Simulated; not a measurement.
Geometry relaxation of TiSe (part 2 of 2)

The same run, continued: TiSe (4 atoms in the cell); DFT PBEsol, scalar-relativistic, plane waves, PAW, no spin polarisation; cutoff 420 eV, 12×12×8 k-mesh, Gaussian smearing of 0.1 eV. The structure derives from an entry of the Crystallography Open Database. It belongs to a series of runs on one base structure; here: volume × 0.94, shape and atoms relaxed.

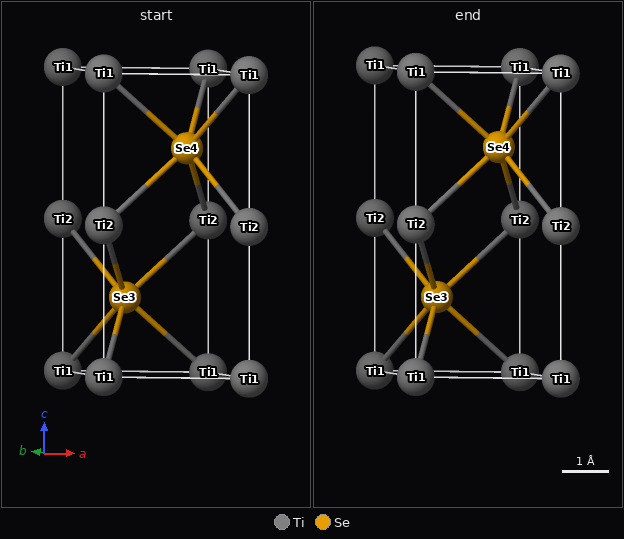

Fig. 1: Before (left) and after (right) the relaxation, at one scale (ball-and-stick view of the cell of the calculation, seen at an oblique angle). No atom moves by more than 0.005 Å relative to the cell. The drawn cell changes at constant volume: a = b 3.281 → 3.272 Å (−0.3 %), c 6.652 → 6.686 Å (+0.5 %). The space group stays P6_3/mmc (No. 194). Over 2 geometry steps the energy falls by 1.3 meV per cell of the calculation. All forces vanish by symmetry, so only the cell relaxes. Pressure: 8.93 GPa at the start and 8.72 GPa at the end. A last SCF at the same geometry on a re-selected plane-wave basis shifts the energy by next to nothing (0.0 meV per cell of the calculation). (Atoms are counted from 1 in the order of the input.)

```
basis re-selected at this cell: Δ(F+E_penalty+E_count) = -3.970e-7 eV, ΔP = -0.000 GPa vs the last step (what re-selecting the basis moved, of the pressure what is left beyond the Pulay correction that the steps carried, after the strain that the cell walked since its last selection, with what the two solves' SCF thresholds leave and, on support functions, any second-order correction that the steps lacked; it is no measure of the basis error at this ecutwfc). This SCF's stress stands 3.97e-3 GPa from its target on what of the cell is left free (relax.cell.stress_tol is 1.00e-1 GPa) and its largest allowed force component is 4.05e-17 eV/Å (relax.f_tol is 1.00e-2 eV/Å): within both
SCF converged after 7 iterations
Free energy (F): -15800.935762 eV
Harris-Foulkes:  -15800.935762 eV  (|F-HF|=0.00e0)
Internal energy: -15800.925006 eV  (E = F + TS)
E sigma→0 (E₀):  -15800.930384 eV
Entropy (-TS):   -0.010756 eV (-2.689 meV/atom)
Fermi energy:    16.131595 eV
--- Per-component energies (eV) ---
  E_band       = -821.743299
  E_kinetic    = 797.585152
  E_local      = -5356.389655  (includes V_loc(G=0)·N_el)
  E_nonlocal   = -1164.599028
  E_hartree    = 2629.375412
  E_xc         = -407.562393
  E_vxc        = -449.320000  (∫ρ·V_xc dr)
  E_paw        = -5782.575186  (= ΣΔE_a)
  E_vpaw       = 92.230410  (= ΣTr[D̂ρ^β])
  E_aug_tail   = -0.000997  (compensation charges beyond the density's cutoff)
  E_ewald      = -6519.053980
  E_core_change = 2.295669  (= ΣΔE_core)
  E_smearing   = -0.010756  (= −TS)
  E_closure    = -0.000000  (closes the sum)
  Σ components = -15800.935762   (vs F -15800.935762, Δ=0.00e0)
--- Forces (eV/Å), atoms counted from 1 ---
  atom   1  Ti     0.00000000     0.00000000     0.00000000
  atom   2  Ti    -0.00000000     0.00000000     0.00000000
  atom   3  Se    -0.00000000     0.00000000     0.00000000
  atom   4  Se     0.00000000    -0.00000000     0.00000000
  max |Σ_I F_I| component: 4.63e-18 eV/Å
--- Stress (GPa, compression-positive) ---
        8.721387       0.000000       0.000000
        0.000000       8.721387       0.000000
        0.000000       0.000000       8.727348
  P = ⅓ Tr σ = 8.7234 GPa (87.234 kbar)
--- Band table (eV; the first three rows and the last of 95) ---
  k-point 0: bands = ["-40.7851", "-40.7750", "-32.6737", "-32.6737", "-32.6736", "-32.6736", "-32.6675", "-32.6671", "-32.6595", "-32.6595", "-32.6592", "-32.6592", "-17.3889", "-17.2323", "-17.0945", "-17.0945", "-17.0816", "-17.0816", "-0.1454", "1.0968", "8.1156", "12.9420", "12.9420", "12.9496", "13.8010", "15.5964", "15.5964", "15.9334", "15.9334", "16.2149", "16.2149", "17.3584", "17.3584", "17.5116"]
  k-point 1: bands = ["-40.7848", "-40.7754", "-32.6737", "-32.6737", "-32.6736", "-32.6736", "-32.6675", "-32.6671", "-32.6595", "-32.6595", "-32.6592", "-32.6592", "-17.3831", "-17.2384", "-17.0940", "-17.0940", "-17.0821", "-17.0821", "-0.1066", "1.0370", "8.2468", "12.4330", "12.9900", "12.9900", "14.2363", "15.1391", "15.1391", "16.2428", "16.2428", "16.3790", "16.3790", "17.3724", "17.3793", "17.3793"]
  k-point 2: bands = ["-40.7837", "-40.7765", "-32.6737", "-32.6737", "-32.6736", "-32.6736", "-32.6675", "-32.6671", "-32.6594", "-32.6594", "-32.6593", "-32.6593", "-17.3663", "-17.2556", "-17.0926", "-17.0926", "-17.0835", "-17.0835", "0.0065", "0.8746", "8.6220", "11.6013", "13.1332", "13.1332", "14.5933", "14.5933", "14.8533", "16.3233", "16.3233", "16.7336", "16.7336", "17.0117", "17.6051", "17.6051"]
  k-point 94: bands = ["-40.7556", "-40.7556", "-32.6752", "-32.6752", "-32.6741", "-32.6741", "-32.6646", "-32.6646", "-32.6564", "-32.6564", "-32.6562", "-32.6562", "-17.2535", "-17.2535", "-17.2329", "-17.2329", "-17.2309", "-17.2309", "2.2107", "2.2107", "9.7214", "9.7214", "10.1837", "10.1837", "11.0948", "11.0948", "15.5436", "15.5436", "17.7441", "17.7441", "17.8283", "17.8283", "18.1264", "18.1264"]
--- Relaxed structure (3 steps of the walk, 3 accepted, 1 SCFs on fresh bases) ---
  F+E_penalty+E_count = -15800.93576156 eV   max|allowed force component| = 4.048e-17 eV/Å   (the final SCF, on the basis selected at the relaxed cell)
  cell:  # Å, volume = 61.9948 Å³
    - [3.2720159346099407, 2.879196187492412e-11, -1.398761178344037e-30]
    - [-1.636007967329905, 2.8336489209452953, -1.377379831325049e-19]
    - [1.5374588817879655e-33, -3.224723817345783e-19, 6.686425603646929]
  atoms:
    - { symbol: Ti, position: [1.7121791500173474e-34, -4.88666454985834e-35, -1.5080579124691647e-37] }
    - { symbol: Ti, position: [1.8055593228630336e-34, -4.81482486096809e-35, 0.49999999999999994] }
    - { symbol: Se, position: [0.3333333333333332, 0.6666666666666669, 0.24999999999999997] }
    - { symbol: Se, position: [0.6666666666666667, 0.33333333333333337, 0.7499999999999998] }
```

## Trajectory as extended XYZ (Å, eV, eV/Å), 4 frames, from step=1 to step=4
```
4
Lattice="3.2806 0.0000 0.0000 -1.6403 2.8411 0.0000 0.0000 0.0000 6.6515" Properties=species:S:1:pos:R:3:forces:R:3 step=1 energy=-15800.93450 pressure_GPa=8.93
Ti    0.0000    0.0000    0.0000    0.0000   0.0000   0.0000
Ti    0.0000    0.0000    3.3258    0.0000   0.0000   0.0000
Se    0.0000    1.8940    1.6629    0.0000   0.0000   0.0000
Se    1.6403    0.9470    4.9886    0.0000   0.0000   0.0000
4
Lattice="3.2669 0.0000 0.0000 -1.6334 2.8292 0.0000 0.0000 0.0000 6.7074" Properties=species:S:1:pos:R:3:forces:R:3 step=2 energy=-15800.93531 pressure_GPa=8.60
Ti    0.0000    0.0000    0.0000    0.0000   0.0000   0.0000
Ti    0.0000    0.0000    3.3537    0.0000   0.0000   0.0000
Se    0.0000    1.8861    1.6769    0.0000   0.0000   0.0000
Se    1.6334    0.9431    5.0306    0.0000   0.0000   0.0000
4
Lattice="3.2720 0.0000 0.0000 -1.6360 2.8336 0.0000 0.0000 0.0000 6.6864" Properties=species:S:1:pos:R:3:forces:R:3 step=3 energy=-15800.93576 pressure_GPa=8.72
Ti    0.0000    0.0000    0.0000    0.0000   0.0000   0.0000
Ti    0.0000    0.0000    3.3432    0.0000   0.0000   0.0000
Se    0.0000    1.8891    1.6716    0.0000   0.0000   0.0000
Se    1.6360    0.9446    5.0148    0.0000   0.0000   0.0000
4
Lattice="3.2720 0.0000 0.0000 -1.6360 2.8336 0.0000 0.0000 0.0000 6.6864" Properties=species:S:1:pos:R:3:forces:R:3 step=4 energy=-15800.93576 pressure_GPa=8.72
Ti    0.0000    0.0000    0.0000    0.0000   0.0000   0.0000
Ti    0.0000    0.0000    3.3432    0.0000   0.0000   0.0000
Se    0.0000    1.8891    1.6716    0.0000   0.0000   0.0000
Se    1.6360    0.9446    5.0148    0.0000   0.0000   0.0000
```

The run was set up as follows.

## Input file
```yaml
crystal:
  lattice:
    - [3.2805888143, 0.0, 0.0]
    - [-1.6402944072, 2.8410732525, 0.0]
    - [0.0, 0.0, 6.6515251464]
  atoms:
    - { symbol: Ti, position: [0.0, 0.0, 0.0] }
    - { symbol: Ti, position: [0.0, 0.0, 0.5] }
    - { symbol: Se, position: [0.3333333333, 0.6666666667, 0.25] }
    - { symbol: Se, position: [0.6666666667, 0.3333333333, 0.75] }
basis:
  ecutwfc: 420
kpoints:
  mp_grid: { grid: [12, 12, 8] }
hamiltonian:
  xc: pbesol
scf:
  occupations: { method: gaussian, width: 0.1 }
output:
  forces: true
  stress: true
  eigenvalues: true
relax:
  adjacent_minimum: "off"
  f_tol: 0.01
  max_steps: 30
  cell: { stress_tol: 0.1, fix: [volume] }
```

Launch command:
```bash
dft run input.yaml --threads 1 --pin off --max-ram 2560MiB --backend cpu --events-out ev --progress --plain --runs-dir out
```

## Summary

- outcome: converged
- space group (tolerance 0.01 Å): P6₃/mmc (194)
- electrons treated: 56
- free energy: −15800.9358 eV
- Fermi energy: 16.132 eV
- gap on the k-point mesh: none (metallic)
- pressure: 8.72 GPa
- final volume: 61.99 Å³
- largest force (length of the vector) at the end: under 0.001 eV/Å
- final cell: a = 3.272 Å, b = 3.272 Å, c = 6.686 Å, α = 90.00°, β = 90.00°, γ = 120.00°
- hardware: 1 thread of Arm Neoverse V1, 24 GiB of memory available, shared host
- wall time: 40 s
- peak memory: 0.45 GiB

## Remarks

The cell is under a pressure of 8.7 GPa at this level, so it is not at its volume of zero pressure.
